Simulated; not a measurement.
**BaCu2S2: a reaction energy**

Aim: the energy of forming BaCu2S2 from BaS and Cu2S. Each solid is relaxed by PAW and solved again at that cell by the other methods. The runs shown use PAW and LAPW. Its runs: product relaxed (PAW); product (LAPW); reactant 1 relaxed (PAW); reactant 1 (LAPW); reactant 2 relaxed (PAW); reactant 2 (LAPW).

Program: an electronic-structure code. Level of theory: DFT PBEsol, with the methods named in each step. These are calculated values, not measurements.

### Step 1. The system as given

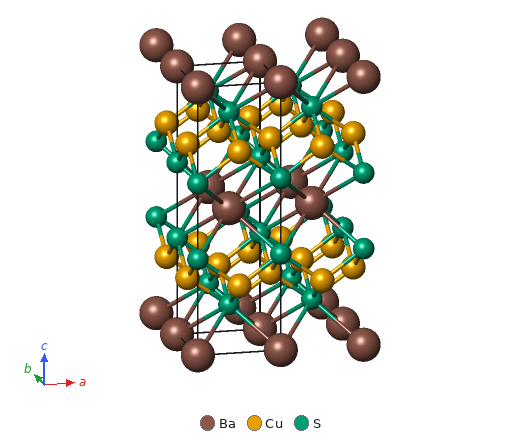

The starting structure, seen slightly off an axis (barium brown, copper amber, sulfur teal). 2×2×1 cells are drawn. Atoms on the faces are drawn again on the opposite ones. The cell drawn here is the conventional one.

Structure file:

```xyz
5
Lattice="-1.9510 1.9510 6.3251 1.9510 -1.9510 6.3251 1.9510 1.9510 -6.3251" Properties=species:S:1:pos:R:3 pbc="T T T"
Ba    0.0000    0.0000    0.0000
Cu    0.0000    1.9510    3.1625
Cu    1.9510    0.0000    3.1625
S     0.0000    0.0000    8.1089
S     0.0000    0.0000    4.5412
```

Atoms are numbered in the order of the input: Ba1, Cu2, Cu3, S4, S5.

### Step 2. Product relaxed, PAW

input.yaml

```yaml
crystal:
  lattice:
    - [-1.9509648223, 1.9509648223, 6.3250510301]
    - [1.9509648223, -1.9509648223, 6.3250510301]
    - [1.9509648223, 1.9509648223, -6.3250510301]
  atoms:
    - { symbol: Ba, position: [0.0, 0.0, 0.0] }
    - { symbol: Cu, position: [0.75, 0.25, 0.5] }
    - { symbol: Cu, position: [0.25, 0.75, 0.5] }
    - { symbol: S, position: [0.64101112, 0.64101112, 0.0] }
    - { symbol: S, position: [0.35898888, 0.35898888, 0.0] }
kpoints:
  mp_grid: { grid: [8, 8, 8] }
scf:
  occupations: { method: fermi_dirac, width: 0.02 }
hamiltonian:
  xc: pbesol
  pseudopotentials: { kind: paw }
output:
  forces: true
  stress: true
  eigenvalues: true
relax:
  f_tol: 0.005
  max_steps: 50
  cell: {}
```

The run is started by

```console
dft run input.yaml --threads 2 --pin off --max-ram 5120MiB --backend cpu --events-out ev --progress --plain --runs-dir out
```

The log of the run, shortened:

```text
[...]
Pseudopotentials: kind: paw
Pseudopotential: Ba, paw, valence charge 10, recommended cutoff 420 eV (normal)
Pseudopotential: Cu, paw, valence charge 19, recommended cutoff 420 eV (normal)
Pseudopotential: S, paw, valence charge 6, recommended cutoff 420 eV (normal)
Functional definition: PBEsol
[...]
Crystal: 5 atoms, lattice volume = 96.299 Å³
Basis set: ecut = 420 eV, 1913 PW (Γ), FFT grids on a1+a3, a2+a3, a3, exchange–correlation on 54×54×96 points (8 copies of the dense FFT grid, shifted against one another)
Bands: 36, of which v1, the nominal top of the filled ones, is band 30 counted from 1 (29 counted from 0)
Symmetry: 16 space group operations
[...]
relax step   1: F+E_penalty+E_count = -20814.89192355 eV  Δ(F+E_penalty+E_count) = +0.000e0 eV  max|allowed force component| = 1.376e-2 eV/Å  Δτ_max = 0.0000 Å  P = -3.593 GPa  Ω = 96.299 Å³  (7 SCF iters, dr2 threshold 1.00e-7 eV, accepted)
[...]
relax step   2: F+E_penalty+E_count = -20814.93031617 eV  Δ(F+E_penalty+E_count) = -3.839e-2 eV  max|allowed force component| = 4.140e-1 eV/Å  Δτ_max = 0.0686 Å  P = +0.296 GPa  Ω = 90.330 Å³  energy of the carried Pulay correction = +1.427e-3 eV  (7 SCF iters, dr2 threshold 5.00e-7 eV, accepted)
[...]
relax step   3: F+E_penalty+E_count = -20814.95114953 eV  Δ(F+E_penalty+E_count) = -2.083e-2 eV  max|allowed force component| = 1.114e-1 eV/Å  Δτ_max = 0.0521 Å  P = +0.289 GPa  Ω = 91.188 Å³  energy of the carried Pulay correction = +1.216e-3 eV  (6 SCF iters, dr2 threshold 5.00e-7 eV, accepted)
```

### Step 3. More of the same log: product relaxed, PAW files

The log, continued, shortened:

```text
Crystal: 5 atoms, lattice volume = 91.340 Å³
Basis set: ecut = 420 eV, 1809 PW (Γ), FFT grids on a1+a3, a2+a3, a3, exchange–correlation on 54×54×96 points (8 copies of the dense FFT grid, shifted against one another)
[...]
SCF iter   1: F=—  HF=-20814.952592 eV  |F-HF|=—  |Δ(HF+E_count)|=         —  Δρ=1.16e-3  dr2=1.18e-3  ethr=1.94e-6  ⟨swp⟩=2.2  Hψ=10544  notcnv=0
[...]
    - [1.9191858332415728, 1.9191858332415728, -6.199633456440149]
  atoms:
    - { symbol: Ba, position: [5.485247368666308e-19, 5.485247368666309e-19, 8.36007857758359e-35] }
    - { symbol: Cu, position: [0.75, 0.24999999999999997, 0.49999999999999994] }
    - { symbol: Cu, position: [0.24999999999999997, 0.75, 0.49999999999999994] }
    - { symbol: S, position: [0.6389660796247947, 0.6389660796247947, -1.697827912705469e-35] }
    - { symbol: S, position: [0.3610339203752053, 0.3610339203752053, -1.7409785648587383e-35] }
```

Run time: 11 s. Hardware: 2 threads of AMD EPYC 9B45 (Zen 5), shared host; peak memory 0.56 GiB.

Step by step:

| step | energy from step 1 (eV/cell) | largest force component (eV/Å) | pressure (GPa) | volume (Å³) |
| --- | --- | --- | --- | --- |
| 1 | 0.0000 | 0.0138 | -3.59 | 96.30 |
| 2 | -0.0384 | 0.4140 | 0.30 | 90.33 |
| 3 | -0.0592 | 0.1114 | 0.29 | 91.19 |
| 4 | -0.0605 | 0.0010 | -0.02 | 91.34 |
| 5 | -0.0592 | 0.0012 | -0.01 | 91.34 |

Step 1 is the start. Step 5 repeats the geometry before on a plane-wave basis chosen anew for that cell, so the energy can jump there without any move; the table keeps such jumps.

| input's cell | before | after | change |
| --- | --- | --- | --- |
| a (Å) | 6.901 | 6.768 | -1.9 % |
| b (Å) | 6.901 | 6.768 | -1.9 % |
| c (Å) | 6.901 | 6.768 | -1.9 % |
| α (°) | 147.15 | 147.05 | -0.10° |
| β (°) | 147.15 | 147.05 | -0.10° |
| γ (°) | 47.14 | 47.29 | +0.15° |
| volume (Å³/atom) | 19.26 | 18.27 | -5.2 % |

The largest move, 0.03 Å, apart from the change of the cell, is shared by several atoms, S4 among them.

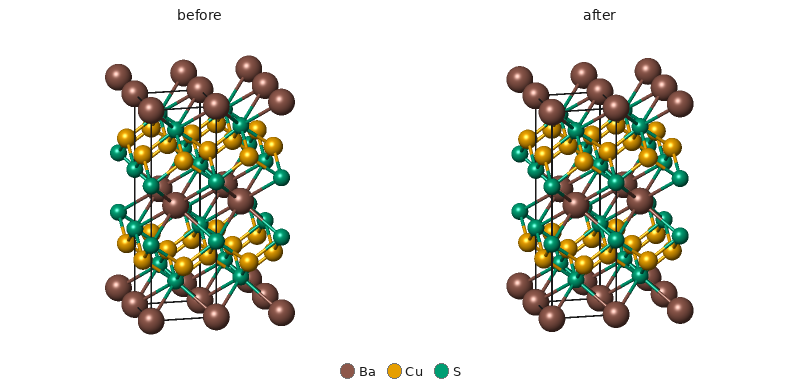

Before and after, at one scale.

This run gives: pressure -0.01 GPa; gap on the k mesh 0.36 eV.

### Step 4. Product, LAPW

input.yaml

```yaml
crystal:
  lattice:
    - [-1.9191858332, 1.9191858332, 6.1996334564]
    - [1.9191858332, -1.9191858332, 6.1996334564]
    - [1.9191858332, 1.9191858332, -6.1996334564]
  atoms:
    - { symbol: Ba, position: [0.0, 0.0, 0.0] }
    - { symbol: Cu, position: [0.75, 0.25, 0.5] }
    - { symbol: Cu, position: [0.25, 0.75, 0.5] }
    - { symbol: S, position: [0.6389660796, 0.6389660796, 0.0] }
    - { symbol: S, position: [0.3610339204, 0.3610339204, 0.0] }
kpoints:
  mp_grid: { grid: [8, 8, 8] }
scf:
  occupations: { method: fermi_dirac, width: 0.02 }
hamiltonian:
  xc: pbesol
  pseudopotentials: { kind: all_electron, lapw: { basis_error: 0.0005 } }
output:
  forces: true
  stress: true
  eigenvalues: true
```

The run is started by

```console
dft run input.yaml --threads 2 --pin off --max-ram 5120MiB --backend cpu --events-out ev --progress --plain --runs-dir out
```

The log of the run, shortened:

```text
LAPW: plane waves up to 8.858 Å⁻¹, error target 5.0e-4 eV per atom; small_component_spin mean_spin; S in spheres of 1.051 Å, 14 of its electrons in bands, Dirac shells []; Cu in spheres of 1.311 Å, 19 of its electrons in bands, Dirac shells []; Ba in spheres of 1.311 Å, 28 of its [...]
Pseudopotentials: kind: all_electron
Pseudopotential: Ba, LAPW, valence charge 28, Koelling and Harmon's equation, gaussian nucleus
[...]
  atom   2  Cu    -0.00000000     0.00000000     0.00000000
  atom   3  Cu    -0.00000000     0.00000000     0.00000000
  atom   4  S     -0.00000000     0.00000000    -0.00172999
  atom   5  S      0.00000000     0.00000000     0.00172999
[...]
--- Stress (GPa, compression-positive) ---
       -0.023151       0.000000       0.000000
        0.000000      -0.023151      -0.000000
        0.000000      -0.000000       0.024826
  P = ⅓ Tr σ = -0.0072 GPa (-0.072 kbar)
--- Band table (eV; the first three rows and the last of 59) ---
[...]
```

Run time: 17 s. Hardware: 2 threads of AMD EPYC 9B45 (Zen 5), shared host; peak memory 0.97 GiB.

Result: pressure -0.01 GPa; gap on the k mesh 0.36 eV.

### Step 5. Reactant 1 relaxed, PAW

input.yaml

```yaml
crystal:
  lattice:
    - [0.0, 3.19375, 3.19375]
    - [3.19375, 0.0, 3.19375]
    - [3.19375, 3.19375, 0.0]
  atoms:
    - { symbol: Ba, position: [0.0, 0.0, 0.0] }
    - { symbol: S, position: [0.5, 0.5, 0.5] }
kpoints:
  mp_grid: { grid: [8, 8, 8] }
scf:
  occupations: { method: fermi_dirac, width: 0.02 }
hamiltonian:
  xc: pbesol
  pseudopotentials: { kind: paw }
output:
  forces: true
  stress: true
  eigenvalues: true
  write_density: true
  write_potential: true
  elf: true
  volumetric_format: npy
relax:
  f_tol: 0.005
  max_steps: 50
  cell: {}
```

The run is started by

```console
dft run input.yaml --threads 2 --pin off --max-ram 5120MiB --backend cpu --events-out ev --progress --plain --runs-dir out
```

The log of the run:

```text
Engine: dft
[... 4 set-up lines as earlier in the session ...]
  exchange = pbesol_x
  correlation = pbesol_c
Crystal: 2 atoms, lattice volume = 65.153 Å³
Basis set: ecut = 420 eV, 1243 PW (Γ), exchange–correlation on 64×64×64 points (8 copies of the dense FFT grid, shifted against one another)
Bands: 12, of which v1, the nominal top of the filled ones, is band 8 counted from 1 (7 counted from 0)
Symmetry: 48 space group operations
Space group: Fm-3m (ITA 225), of the structure as read, at distance tolerance 4.0e-5 Å
k-points: 29 of 512
Non-local potential: Ba, projectors of the file, l = 0: 3, l = 1: 2, l = 2: 2, l = 3: 2
Non-local potential: S, projectors of the file, l = 0: 2, l = 1: 2, l = 2: 2
PAW form: soft (Blöchl's): semilocal exchange-correlation on the pseudo side does not see the compensation charge
PAW frozen core: Ba, regenerated for the run's functional, and the local potential with it (the file was generated under x = pbe(κ = 0.804, μ = 0.2195149727645171), c = pbe(β = 0.06672455060314922))
PAW frozen core: S, regenerated for the run's functional, and the local potential with it (the file was generated under x = pbe(κ = 0.804, μ = 0.2195149727645171), c = pbe(β = 0.06672455060314922))
PAW one-centre angular grid: Ba, 194 points (default); XC on 64 Gauss nodes
PAW one-centre angular grid: S, 110 points (default); XC on 64 Gauss nodes
Initial density: superposition of atomic densities (neutral atoms: chi_scale 0, normalization atom), corrected by the library's trained network
Initial wavefunctions: pseudopotential atomic-orbital guess
Functional: x = pbesol(κ = 0.804, μ = 0.12345679012345678), c = pbesol(β = 0.046)
SCF iter   1: F=—  HF=-6751.800419 eV  |F-HF|=—  |Δ(HF+E_count)|=         —  Δρ=4.35e-3  dr2=2.72e-2  ethr=1.77e-3  ⟨swp⟩=9.9  Hψ=2998  notcnv=0
preconditioner: auto → none  [insulator: Δε(μ)=1.950 eV  Ē_g=11.811 eV  σ=0.020 eV  W_gap=1.00  n_scr=14 (ndim 8)  ℏωp=17.2 eV  f_vac=0.000  D(μ)=0.00/eV (n_scr^D=0)  ε∞_Penn≈3.1]
SCF iter   2: F=—  HF=-6751.792589 eV  |F-HF|=—  |Δ(HF+E_count)|=   7.83e-3  Δρ=1.66e-3  dr2=2.44e-3  ethr=1.70e-4  ⟨swp⟩=3.0  Hψ=915  notcnv=0
SCF iter   3: F=—  HF=-6751.791872 eV  |F-HF|=—  |Δ(HF+E_count)|=   7.16e-4  Δρ=5.46e-4  dr2=1.74e-4  ethr=1.52e-5  ⟨swp⟩=2.4  Hψ=581  notcnv=0
SCF iter   4: F=—  HF=-6751.791883 eV  |F-HF|=—  |Δ(HF+E_count)|=   1.05e-5  Δρ=9.21e-5  dr2=5.33e-6  ethr=1.09e-6  ⟨swp⟩=2.7  Hψ=515  notcnv=0
SCF iter   5: F=—  HF=-6751.791875 eV  |F-HF|=—  |Δ(HF+E_count)|=   7.82e-6  Δρ=3.10e-5  dr2=1.30e-6  ethr=3.33e-8  ⟨swp⟩=2.0  Hψ=468  notcnv=0
SCF iter   6: F=-6751.791875 eV  HF=-6751.791875 eV  |F-HF|=7.23e-8  |Δ(HF+E_count)|=   3.52e-7  Δρ=8.27e-6  dr2=9.51e-8  ethr=6.25e-10  ⟨swp⟩=7.1  Hψ=2255  notcnv=0
SCF 1 converged in 6 iterations: F = -6751.791875 eV  dr2 = 9.51e-8
relax step   1: F+E_penalty+E_count = -6751.79187454 eV  Δ(F+E_penalty+E_count) = +0.000e0 eV  max|allowed force component| = 3.238e-30 eV/Å  Δτ_max = 0.0000 Å  P = -1.151 GPa  Ω = 65.153 Å³  (6 SCF iters, dr2 threshold 1.00e-7 eV, accepted)
Crystal: 2 atoms, lattice volume = 62.961 Å³
Initial density: handed on by an earlier stage of this run
Initial wavefunctions: those handed on with the density
iter 1 solved again at ethr=2.64e-6 eV; its pass at ethr=3.10e-3 eV (dr2=4.23e-4 eV) is discarded
SCF iter   1: F=—  HF=-6751.797474 eV  |F-HF|=—  |Δ(HF+E_count)|=         —  Δρ=6.12e-4  dr2=4.32e-4  ethr=2.64e-6  ⟨swp⟩=2.0  Hψ=3263  notcnv=0
preconditioner: auto → none  [insulator: Δε(μ)=2.008 eV  Ē_g=11.916 eV  σ=0.020 eV  W_gap=1.00  n_scr=14 (ndim 8)  ℏωp=17.5 eV  f_vac=0.000  D(μ)=0.00/eV (n_scr^D=0)  ε∞_Penn≈3.2]
SCF iter   2: F=—  HF=-6751.797494 eV  |F-HF|=—  |Δ(HF+E_count)|=   2.01e-5  Δρ=3.73e-4  dr2=1.11e-4  ethr=2.64e-6  ⟨swp⟩=2.9  Hψ=649  notcnv=0
SCF iter   3: F=—  HF=-6751.797520 eV  |F-HF|=—  |Δ(HF+E_count)|=   2.54e-5  Δρ=1.61e-4  dr2=1.98e-5  ethr=6.97e-7  ⟨swp⟩=2.0  Hψ=435  notcnv=0
SCF iter   4: F=—  HF=-6751.797532 eV  |F-HF|=—  |Δ(HF+E_count)|=   1.21e-5  Δρ=2.05e-5  dr2=3.24e-7  ethr=1.24e-7  ⟨swp⟩=2.2  Hψ=467  notcnv=0
SCF iter   5: F=-6751.797532 eV  HF=-6751.797532 eV  |F-HF|=5.57e-9  |Δ(HF+E_count)|=   3.95e-7  Δρ=4.57e-6  dr2=1.12e-8  ethr=1.25e-9  ⟨swp⟩=10.2  Hψ=2910  notcnv=0
SCF 2 converged in 5 iterations: F = -6751.797532 eV  dr2 = 1.12e-8
relax step   2: F+E_penalty+E_count = -6751.79753238 eV  Δ(F+E_penalty+E_count) = -5.658e-3 eV  max|allowed force component| = 3.229e-30 eV/Å  Δτ_max = 0.0000 Å  P = +0.376 GPa  Ω = 62.961 Å³  energy of the carried Pulay correction = +2.612e-5 eV  (5 SCF iters, dr2 threshold 2.00e-7 eV, accepted)
Crystal: 2 atoms, lattice volume = 63.487 Å³
iter 1 solved again at ethr=1.92e-7 eV; its pass at ethr=3.10e-3 eV (dr2=3.07e-5 eV) is discarded
SCF iter   1: F=—  HF=-6751.798110 eV  |F-HF|=—  |Δ(HF+E_count)|=         —  Δρ=1.46e-4  dr2=2.47e-5  ethr=1.92e-7  ⟨swp⟩=2.0  Hψ=3023  notcnv=0
preconditioner: auto → none  [insulator: Δε(μ)=2.042 eV  Ē_g=11.905 eV  σ=0.020 eV  W_gap=1.00  n_scr=14 (ndim 8)  ℏωp=17.4 eV  f_vac=0.000  D(μ)=0.00/eV (n_scr^D=0)  ε∞_Penn≈3.1]
SCF iter   2: F=—  HF=-6751.798107 eV  |F-HF|=—  |Δ(HF+E_count)|=   3.29e-6  Δρ=8.99e-5  dr2=6.54e-6  ethr=1.55e-7  ⟨swp⟩=2.9  Hψ=558  notcnv=0
SCF iter   3: F=—  HF=-6751.798109 eV  |F-HF|=—  |Δ(HF+E_count)|=   1.88e-6  Δρ=3.82e-5  dr2=1.15e-6  ethr=4.09e-8  ⟨swp⟩=2.0  Hψ=435  notcnv=0
SCF iter   4: F=-6751.798110 eV  HF=-6751.798110 eV  |F-HF|=1.75e-8  |Δ(HF+E_count)|=   7.14e-7  Δρ=5.07e-6  dr2=1.96e-8  ethr=1.25e-9  ⟨swp⟩=7.6  Hψ=2460  notcnv=0
SCF 3 converged in 4 iterations: F = -6751.798110 eV  dr2 = 1.96e-8
relax step   3: F+E_penalty+E_count = -6751.79810965 eV  Δ(F+E_penalty+E_count) = -5.773e-4 eV  max|allowed force component| = 6.738e-31 eV/Å  Δτ_max = 0.0000 Å  P = -0.017 GPa  Ω = 63.487 Å³  energy of the carried Pulay correction = +1.977e-5 eV  (4 SCF iters, dr2 threshold 2.00e-7 eV, accepted)
Basis set: ecut = 420 eV, 1243 PW (Γ), exchange–correlation on 60×60×60 points (8 copies of the dense FFT grid, shifted against one another)
Initial wavefunctions: pseudopotential atomic-orbital guess (no wavefunctions were taken with the density)
iter 1 solved again at ethr=1.65e-6 eV; its pass at ethr=3.10e-3 eV (dr2=2.64e-4 eV) is discarded
SCF iter   1: F=—  HF=-6751.798104 eV  |F-HF|=—  |Δ(HF+E_count)|=         —  Δρ=6.70e-6  dr2=1.69e-8  ethr=1.65e-6  ⟨swp⟩=2.0  Hψ=3710  notcnv=0
eigensolver tolerance schedule: the retry pair's looser diagonalisation over-reported the residual by 15618.95 of it (diagonalisation noise at an unbounded share of the residual, at the tolerance the schedule requests for it); recorded, not acted on — ethr = c·dr2/N_el stays at c = 1.0e-1
preconditioner: auto → none  [insulator: Δε(μ)=2.038 eV  Ē_g=11.904 eV  σ=0.020 eV  W_gap=1.00  n_scr=14 (ndim 8)  ℏωp=17.4 eV  f_vac=0.000  D(μ)=0.00/eV (n_scr^D=0)  ε∞_Penn≈3.1]
SCF iter   2: F=—  HF=-6751.798091 eV  |F-HF|=—  |Δ(HF+E_count)|=   1.30e-5  Δρ=3.95e-6  dr2=7.24e-9  ethr=1.06e-10  ⟨swp⟩=3.1  Hψ=796  notcnv=0
SCF iter   3: F=—  HF=-6751.798091 eV  |F-HF|=—  |Δ(HF+E_count)|=   9.76e-9  Δρ=1.59e-6  dr2=2.98e-9  ethr=4.53e-11  ⟨swp⟩=2.0  Hψ=579  notcnv=0
SCF iter   4: F=—  HF=-6751.798091 eV  |F-HF|=—  |Δ(HF+E_count)|=  6.84e-10  Δρ=5.19e-7  dr2=2.51e-10  ethr=1.86e-11  ⟨swp⟩=2.4  Hψ=506  notcnv=0
SCF iter   5: F=—  HF=-6751.798091 eV  |F-HF|=—  |Δ(HF+E_count)|=  5.46e-12  Δρ=2.97e-7  dr2=9.83e-11  ethr=1.57e-12  ⟨swp⟩=2.5  Hψ=498  notcnv=0
SCF iter   6: F=-6751.798091 eV  HF=-6751.798091 eV  |F-HF|=9.09e-13  |Δ(HF+E_count)|=  4.00e-11  Δρ=2.32e-8  dr2=1.21e-13  ethr=1.00e-12  ⟨swp⟩=4.2  Hψ=1793  notcnv=0
SCF 4 converged in 6 iterations: F = -6751.798091 eV  dr2 = 1.21e-13
relax step   4: F+E_penalty+E_count = -6751.79809128 eV  Δ(F+E_penalty+E_count) = +1.837e-5 eV  max|allowed force component| = 4.339e-30 eV/Å  Δτ_max = 0.0000 Å  P = -0.017 GPa  Ω = 63.487 Å³  stress off target by 1.74e-2 GPa  SCF on the basis re-selected at this cell (its energy is not comparable with the rows above)  (6 SCF iters)
basis re-selected at this cell: Δ(F+E_penalty+E_count) = +1.837e-5 eV, ΔP = -0.000 GPa vs the last step (what re-selecting the basis moved, of the pressure what is left beyond the Pulay correction that the steps carried, after the strain that the cell walked since its last selection, with what the two solves' SCF thresholds leave and, on support functions, any second-order correction that the steps lacked; it is no measure of the basis error at this ecutwfc). The dense FFT grid was sized anew with the basis: this SCF ran on 30×30×30 points, the steps before it on 32×32×32, so part of this shift can come from that change (see relax.cell in the input reference). This SCF's stress stands 1.74e-2 GPa from its target on what of the cell is left free (relax.cell.stress_tol is 5.00e-2 GPa) and its largest allowed force component is 4.34e-30 eV/Å (relax.f_tol is 5.00e-3 eV/Å): within both
SCF converged after 6 iterations
Free energy (F): -6751.798091 eV
Harris-Foulkes:  -6751.798091 eV  (|F-HF|=9.09e-13)
Internal energy: -6751.798091 eV  (E = F + TS)
E sigma→0 (E₀):  -6751.798091 eV
Fermi energy:    6.943608 eV
--- Per-component energies (eV) ---
  E_band       = -48.117446
  E_kinetic    = 276.531663
  E_local      = -392.765416  (includes V_loc(G=0)·N_el)
  E_nonlocal   = 86.761419
  E_hartree    = 123.927729
  E_xc         = -264.208057
  E_vxc        = -224.549959  (∫ρ·V_xc dr)
  E_paw        = -5724.650386  (= ΣΔE_a)
  E_vpaw       = -41.950614  (= ΣTr[D̂ρ^β])
  E_aug_tail   = -0.000000  (compensation charges beyond the density's cutoff)
  E_ewald      = -857.608426
  E_core_change = 0.213382  (= ΣΔE_core)
  E_smearing   = -0.000000  (= −TS)
  E_closure    = -0.000000  (closes the sum)
  Σ components = -6751.798091   (vs F -6751.798091, Δ=0.00e0)
--- Forces (eV/Å), atoms counted from 1 ---
  atom   1  Ba    -0.00000000     0.00000000     0.00000000
  atom   2  S      0.00000000    -0.00000000    -0.00000000
  max |Σ_I F_I| component: 8.68e-30 eV/Å
--- Stress (GPa, compression-positive) ---
       -0.017432      -0.000000      -0.000000
       -0.000000      -0.017432      -0.000000
       -0.000000      -0.000000      -0.017432
  P = ⅓ Tr σ = -0.0174 GPa (-0.174 kbar)
--- Band table (eV; the first three rows and the last of 29) ---
  k-point 0: bands = ["-19.8992", "-4.9411", "-4.9411", "-4.9411", "-4.3942", "5.9229", "5.9229", "5.9229", "9.5527", "9.8098", "9.8098", "9.8098"]
  k-point 1: bands = ["-19.8916", "-5.3294", "-4.9474", "-4.9474", "-3.9937", "5.5076", "5.7160", "5.7160", "9.7732", "10.0389", "10.0389", "10.1710"]
  k-point 2: bands = ["-19.8731", "-5.8087", "-4.9625", "-4.9625", "-3.4832", "4.7580", "5.3040", "5.3040", "9.9548", "10.6843", "10.6843", "11.3976"]
  k-point 28: bands = ["-19.8309", "-5.5900", "-5.3307", "-5.3307", "-3.6502", "4.8036", "5.5017", "5.5017", "10.1427", "10.1427", "12.3726", "12.8867"]
--- Relaxed structure (3 steps of the walk, 3 accepted, 1 SCFs on fresh bases) ---
  F+E_penalty+E_count = -6751.79809128 eV   max|allowed force component| = 4.339e-30 eV/Å   (the final SCF, on the basis selected at the relaxed cell)
  cell:  # Å, volume = 63.4872 Å³
    - [2.3184931728013417e-33, 3.1663007731807036, 3.1663007731807036]
    - [3.1663007731807036, -9.681206862501623e-34, 3.1663007731807036]
    - [3.1663007731807036, 3.1663007731807036, 1.656094808524915e-33]
  atoms:
    - { symbol: Ba, position: [5.967493304534229e-36, -4.711178924633308e-36, -9.736436444230993e-36] }
    - { symbol: S, position: [0.5, 0.5, 0.5] }
```

It took 1.5 s on 2 threads of AMD EPYC 9B45 (Zen 5), shared host; peak memory 0.42 GiB.

Relaxation path:

| step | energy from step 1 (eV/cell) | largest force component (eV/Å) | pressure (GPa) | volume (Å³) |
| --- | --- | --- | --- | --- |
| 1 | 0.0000 | 0.0000 | -1.15 | 65.15 |
| 2 | -0.0057 | 0.0000 | 0.38 | 62.96 |
| 3 | -0.0062 | 0.0000 | -0.02 | 63.49 |
| 4 | -0.0062 | 0.0000 | -0.02 | 63.49 |

Step 1 is the start. Step 4 repeats the geometry before on a plane-wave basis chosen anew for that cell, so the energy can jump there without any move; the table keeps such jumps.

| input's cell | before | after | change |
| --- | --- | --- | --- |
| a (Å) | 4.517 | 4.478 | -0.9 % |
| b (Å) | 4.517 | 4.478 | -0.9 % |
| c (Å) | 4.517 | 4.478 | -0.9 % |
| volume (Å³/atom) | 32.58 | 31.74 | -2.6 % |

Result: pressure -0.02 GPa; gap on the k mesh 2.04 eV.

### Step 6. Reactant 1, LAPW

input.yaml

```yaml
crystal:
  lattice:
    - [0.0, 3.1663007732, 3.1663007732]
    - [3.1663007732, 0.0, 3.1663007732]
    - [3.1663007732, 3.1663007732, 0.0]
  atoms:
    - { symbol: Ba, position: [0.0, 0.0, 0.0] }
    - { symbol: S, position: [0.5, 0.5, 0.5] }
kpoints:
  mp_grid: { grid: [8, 8, 8] }
scf:
  occupations: { method: fermi_dirac, width: 0.02 }
hamiltonian:
  xc: pbesol
  pseudopotentials: { kind: all_electron, lapw: { basis_error: 0.0005 } }
output:
  forces: true
  stress: true
  eigenvalues: true
```

The run is started by

```console
dft run input.yaml --threads 2 --pin off --max-ram 5120MiB --backend cpu --events-out ev --progress --plain --runs-dir out
```

The log of the run, shortened:

```text
LAPW: plane waves up to 6.288 Å⁻¹, error target 5.0e-4 eV per atom; small_component_spin mean_spin; S in spheres of 1.500 Å, 14 of its electrons in bands, Dirac shells []; Ba in spheres of 1.666 Å, 28 of its electrons in bands, Dirac shells []
[...]
[... 2 set-up lines as earlier in the session ...]
[...]
Fermi energy:    9.039259 eV
[...]
--- Forces (eV/Å), atoms counted from 1 ---
  atom   1  Ba    -0.00000000     0.00000000     0.00000000
  atom   2  S     -0.00000000     0.00000000     0.00000000
[...]
--- Stress (GPa, compression-positive) ---
       -0.017765       0.000000      -0.000000
        0.000000      -0.017765      -0.000000
       -0.000000      -0.000000      -0.017765
  P = ⅓ Tr σ = -0.0178 GPa (-0.178 kbar)
--- Band table (eV; the first three rows and the last of 29) ---
[... band rows left out ...]
[...]
```

It took 1.3 s on 2 threads of AMD EPYC 9B45 (Zen 5), shared host; peak memory 0.32 GiB.

This run gives: pressure -0.02 GPa; gap on the k mesh 2.04 eV.

(Continued in part 2 of 2.)
